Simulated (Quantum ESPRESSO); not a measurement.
# Tm: projected density-of-states run (part 2 of 2)

The same run, continued: Tm (1 atom in the cell); Kohn-Sham DFT of a periodic cell, LDA, DFT+U, JTH 2.0 LDA, spin-polarised (Quantum ESPRESSO 7.5); cutoff 680.28 eV, 4×4×4 k-mesh, fermi-dirac of 0.05 eV, collinear spins. The structure derives from a Materials Project entry. The run did not end well. The geometry was changed: volume scaled by 1.15.

Geometry of the input (Å; fractional positions):
```
-2.0645  2.0645  2.0645
2.0645  -2.0645  2.0645
2.0645  2.0645  -2.0645
Tm 0.0000  0.0000  0.0000
```

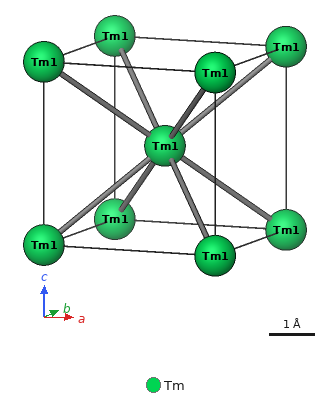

Figure 1. The input geometry (ball-and-stick view of the cell 2 times as large as that of the calculation, set on its symmetry axes, seen slightly off an axis; atoms are numbered from 1 in the order of the input).

Output, continued:
```
     =================== HUBBARD OCCUPATIONS ===================
     ------------------------ ATOM    1 ------------------------
     Tr[ns(  1)] (up, down, total) =   5.64531  5.51617 11.16148
     Atomic magnetic moment for atom   1 =   0.12914
     SPIN  1
     eigenvalues:
       0.789  0.796  0.800  0.805  0.815  0.819  0.821
     eigenvectors (columns):
      -0.116  0.315 -0.704  0.433 -0.165 -0.360  0.216
       0.462  0.466  0.098 -0.055  0.469 -0.441 -0.377
      -0.062  0.058  0.102  0.165  0.690  0.155  0.674
       0.030 -0.103  0.438 -0.126 -0.314 -0.689  0.456
       0.644 -0.645 -0.144  0.379  0.043 -0.049  0.010
      -0.534 -0.496 -0.163 -0.092  0.417 -0.418 -0.290
      -0.260  0.084  0.495  0.784 -0.043 -0.000 -0.253
     occupation matrix ns (before diag.):
       0.804  0.000  0.000  0.008  0.003  0.000  0.000
       0.000  0.807 -0.002  0.000 -0.001  0.012  0.003
       0.000 -0.002  0.817  0.001  0.001 -0.001 -0.004
       0.008  0.000  0.001  0.815 -0.000  0.001 -0.003
       0.003 -0.001  0.001 -0.000  0.795  0.003  0.003
       0.000  0.012 -0.001  0.001  0.003  0.804 -0.000
       0.000  0.003 -0.004 -0.003  0.003 -0.000  0.804
     SPIN  2
     eigenvalues:
       0.769  0.777  0.785  0.786  0.796  0.801  0.802
     eigenvectors (columns):
       0.359  0.504 -0.480 -0.455  0.147  0.264 -0.297
      -0.434  0.527  0.122  0.154 -0.372 -0.302 -0.515
       0.007  0.107  0.133 -0.160 -0.750  0.529  0.320
      -0.168 -0.232  0.363  0.042  0.243  0.648 -0.553
      -0.672 -0.355 -0.565 -0.311 -0.061  0.049 -0.010
       0.450 -0.519 -0.173  0.007 -0.463 -0.216 -0.488
      -0.033 -0.085  0.505 -0.803  0.027 -0.300 -0.023
     occupation matrix ns (before diag.):
       0.784  0.001 -0.001  0.008  0.006  0.001 -0.000
       0.001  0.787 -0.003  0.001 -0.003  0.012  0.002
      -0.001 -0.003  0.797  0.001  0.001 -0.000 -0.003
       0.008  0.001  0.001  0.797 -0.002  0.001 -0.003
       0.006 -0.003  0.001 -0.002  0.777  0.003 -0.001
       0.001  0.012 -0.000  0.001  0.003  0.787  0.001
      -0.000  0.002 -0.003 -0.003 -0.001  0.001  0.787

     Number of occupied Hubbard levels =   11.1615

     WARNING!!! Modifying starting ns matrices according to input values

     =================== HUBBARD OCCUPATIONS ===================
     ------------------------ ATOM    1 ------------------------
     Tr[ns(  1)] (up, down, total) =   7.00000  5.00000 12.00000
     Atomic magnetic moment for atom   1 =   2.00000
     SPIN  1
     eigenvalues:
       1.000  1.000  1.000  1.000  1.000  1.000  1.000
     eigenvectors (columns):
       0.368  0.809  0.291 -0.079 -0.137 -0.309  0.068
       0.147 -0.046 -0.080 -0.279  0.672 -0.371 -0.551
      -0.013  0.119 -0.170 -0.207  0.577  0.097  0.756
      -0.231 -0.078 -0.447  0.136 -0.216 -0.794  0.212
      -0.835  0.461 -0.057 -0.165  0.050  0.134 -0.200
      -0.304 -0.267  0.822  0.068  0.138 -0.327  0.176
      -0.020  0.198 -0.043  0.907  0.358  0.050 -0.072
     occupation matrix ns (before diag.):
       1.000 -0.000 -0.000  0.000  0.000  0.000 -0.000
      -0.000  1.000 -0.000  0.000  0.000  0.000  0.000
      -0.000 -0.000  1.000  0.000 -0.000  0.000  0.000
       0.000  0.000  0.000  1.000 -0.000  0.000 -0.000
       0.000  0.000 -0.000 -0.000  1.000 -0.000 -0.000
       0.000  0.000  0.000  0.000 -0.000  1.000  0.000
      -0.000  0.000  0.000 -0.000 -0.000  0.000  1.000
     SPIN  2
     eigenvalues:
      -0.000 -0.000  1.000  1.000  1.000  1.000  1.000
     eigenvectors (columns):
       0.418 -0.457  0.021  0.364 -0.608 -0.282 -0.185
       0.607  0.314 -0.323 -0.487 -0.089 -0.283  0.323
       0.104 -0.029  0.865 -0.462 -0.158  0.023 -0.021
      -0.192  0.213  0.281  0.425 -0.022 -0.452  0.673
      -0.206  0.731  0.002  0.077 -0.444 -0.138 -0.447
      -0.601 -0.331 -0.240 -0.479 -0.311 -0.373  0.076
      -0.076  0.050 -0.098  0.000 -0.550  0.691  0.449
     occupation matrix ns (before diag.):
       0.617 -0.110 -0.057  0.177  0.420  0.100  0.055
      -0.110  0.534 -0.054  0.049 -0.104  0.469  0.030
      -0.057 -0.054  0.988  0.026  0.043  0.053  0.009
       0.177  0.049  0.026  0.918 -0.195 -0.045 -0.025
       0.420 -0.104  0.043 -0.195  0.423  0.118 -0.052
       0.100  0.469  0.053 -0.045  0.118  0.529 -0.029
       0.055  0.030  0.009 -0.025 -0.052 -0.029  0.992

     Number of occupied Hubbard levels =   12.0000

     total energy              =    -928.68576797 Ry
     estimated scf accuracy    <       0.59231866 Ry

     total magnetization       =     0.27 Bohr mag/cell
     absolute magnetization    =     0.28 Bohr mag/cell

     iteration #  2     ecut=    50.00 Ry     beta= 0.30
     Davidson diagonalization with overlap
     ethr =  2.58E-03,  avg # of iterations =  2.1

     total energy              =    -928.08735119 Ry
     estimated scf accuracy    <       8.49601283 Ry

     total magnetization       =     3.37 Bohr mag/cell
     absolute magnetization    =     3.37 Bohr mag/cell

     iteration #  3     ecut=    50.00 Ry     beta= 0.30
     Davidson diagonalization with overlap
     ethr =  2.58E-03,  avg # of iterations =  2.0

     total energy              =    -928.92866213 Ry
     estimated scf accuracy    <       0.55033284 Ry

     total magnetization       =     2.36 Bohr mag/cell
     absolute magnetization    =     2.36 Bohr mag/cell

     iteration #  4     ecut=    50.00 Ry     beta= 0.30
     Davidson diagonalization with overlap
     ethr =  2.39E-03,  avg # of iterations =  1.0

     total energy              =    -928.90609154 Ry
     estimated scf accuracy    <       0.43064081 Ry

     total magnetization       =     2.36 Bohr mag/cell
     absolute magnetization    =     2.36 Bohr mag/cell

     iteration #  5     ecut=    50.00 Ry     beta= 0.30
     Davidson diagonalization with overlap
     ethr =  1.87E-03,  avg # of iterations =  1.0

     total energy              =    -928.93390602 Ry
     estimated scf accuracy    <       0.11069202 Ry

     total magnetization       =     2.12 Bohr mag/cell
     absolute magnetization    =     2.12 Bohr mag/cell

     iteration #  6     ecut=    50.00 Ry     beta= 0.30
     Davidson diagonalization with overlap
     ethr =  4.81E-04,  avg # of iterations =  1.6

     total energy              =    -928.93639274 Ry
     estimated scf accuracy    <       0.09777256 Ry

     total magnetization       =     2.07 Bohr mag/cell
     absolute magnetization    =     2.07 Bohr mag/cell

     iteration #  7     ecut=    50.00 Ry     beta= 0.30
     Davidson diagonalization with overlap
     ethr =  4.25E-04,  avg # of iterations =  1.1

     total energy              =    -928.96825552 Ry
     estimated scf accuracy    <       0.10192608 Ry

     total magnetization       =     2.08 Bohr mag/cell
     absolute magnetization    =     2.08 Bohr mag/cell

     iteration #  8     ecut=    50.00 Ry     beta= 0.30
     Davidson diagonalization with overlap
     ethr =  4.25E-04,  avg # of iterations =  1.6

     total energy              =    -929.02101265 Ry
     estimated scf accuracy    <       0.07460388 Ry

     total magnetization       =     1.38 Bohr mag/cell
     absolute magnetization    =     1.38 Bohr mag/cell

     iteration #  9     ecut=    50.00 Ry     beta= 0.30
     Davidson diagonalization with overlap
     ethr =  3.24E-04,  avg # of iterations =  2.8

     total energy              =    -929.02124520 Ry
     estimated scf accuracy    <       0.17237158 Ry

     total magnetization       =     1.21 Bohr mag/cell
     absolute magnetization    =     1.27 Bohr mag/cell

     iteration # 10     ecut=    50.00 Ry     beta= 0.30
     Davidson diagonalization with overlap
     ethr =  3.24E-04,  avg # of iterations =  1.0

     total energy              =    -929.02188855 Ry
     estimated scf accuracy    <       0.04971698 Ry

     total magnetization       =     1.01 Bohr mag/cell
     absolute magnetization    =     1.06 Bohr mag/cell

[... 100 further cycles ...]
     iteration #111     ecut=    50.00 Ry     beta= 0.30
     Davidson diagonalization with overlap
     ethr =  1.67E-09,  avg # of iterations =  1.5

     total energy              =    -929.04406954 Ry
     estimated scf accuracy    <       0.00000408 Ry

     total magnetization       =     1.01 Bohr mag/cell
     absolute magnetization    =     1.04 Bohr mag/cell

     iteration #112     ecut=    50.00 Ry     beta= 0.30
     Davidson diagonalization with overlap
     ethr =  1.67E-09,  avg # of iterations =  3.0

     total energy              =    -929.04406786 Ry
     estimated scf accuracy    <       0.00000407 Ry

     total magnetization       =     1.01 Bohr mag/cell
     absolute magnetization    =     1.04 Bohr mag/cell

     iteration #113     ecut=    50.00 Ry     beta= 0.30
     Davidson diagonalization with overlap
     ethr =  1.67E-09,  avg # of iterations =  3.0

     total energy              =    -929.04393245 Ry
     estimated scf accuracy    <       0.00000449 Ry

     total magnetization       =     1.01 Bohr mag/cell
     absolute magnetization    =     1.04 Bohr mag/cell

     iteration #114     ecut=    50.00 Ry     beta= 0.30
     Davidson diagonalization with overlap
     ethr =  1.67E-09,  avg # of iterations =  4.1

     total energy              =    -929.04004725 Ry
     estimated scf accuracy    <       0.00000115 Ry

     total magnetization       =     1.01 Bohr mag/cell
     absolute magnetization    =     1.04 Bohr mag/cell

     iteration #115     ecut=    50.00 Ry     beta= 0.30
     Davidson diagonalization with overlap
     ethr =  1.67E-09,  avg # of iterations =  6.4

     total energy              =    -929.04075331 Ry
     estimated scf accuracy    <       0.00010482 Ry

     total magnetization       =     1.01 Bohr mag/cell
     absolute magnetization    =     1.04 Bohr mag/cell

     iteration #116     ecut=    50.00 Ry     beta= 0.30
     Davidson diagonalization with overlap
     ethr =  1.67E-09,  avg # of iterations =  6.2

     total energy              =    -929.04387896 Ry
     estimated scf accuracy    <       0.00000467 Ry

     total magnetization       =     1.01 Bohr mag/cell
     absolute magnetization    =     1.04 Bohr mag/cell

     iteration #117     ecut=    50.00 Ry     beta= 0.30
     Davidson diagonalization with overlap
     ethr =  1.67E-09,  avg # of iterations =  4.4

     total energy              =    -929.04400257 Ry
     estimated scf accuracy    <       0.00000448 Ry

     total magnetization       =     1.01 Bohr mag/cell
     absolute magnetization    =     1.04 Bohr mag/cell

     iteration #118     ecut=    50.00 Ry     beta= 0.30
     Davidson diagonalization with overlap
     ethr =  1.67E-09,  avg # of iterations =  3.9

     total energy              =    -929.04376266 Ry
     estimated scf accuracy    <       0.00000571 Ry

     total magnetization       =     1.01 Bohr mag/cell
     absolute magnetization    =     1.04 Bohr mag/cell

     iteration #119     ecut=    50.00 Ry     beta= 0.30
     Davidson diagonalization with overlap
     ethr =  1.67E-09,  avg # of iterations =  4.8

     total energy              =    -929.04411036 Ry
     estimated scf accuracy    <       0.00000901 Ry

     total magnetization       =     1.01 Bohr mag/cell
     absolute magnetization    =     1.04 Bohr mag/cell

     iteration #120     ecut=    50.00 Ry     beta= 0.30
     Davidson diagonalization with overlap
     ethr =  1.67E-09,  avg # of iterations =  2.2

     total energy              =    -929.04407445 Ry
     estimated scf accuracy    <       0.00000375 Ry

     total magnetization       =     1.01 Bohr mag/cell
     absolute magnetization    =     1.04 Bohr mag/cell

     End of self-consistent calculation

     convergence NOT achieved after 120 iterations: stopping

=------------------------------------------------------------------------------=
   JOB DONE.
=------------------------------------------------------------------------------=
```

What the run reported:

- outcome: not converged
- space group (tolerance 0.01 Å): Im-3m (229)
- wall time: 5.9 min
- peak memory: 0.27 GiB

What went wrong:

The run did not converge. Its last values aren't those of a finished run. Points of doubt noted for this run: coarse mesh.

Hardware used: one thread of Arm Neoverse V2. The host was shared with other jobs.
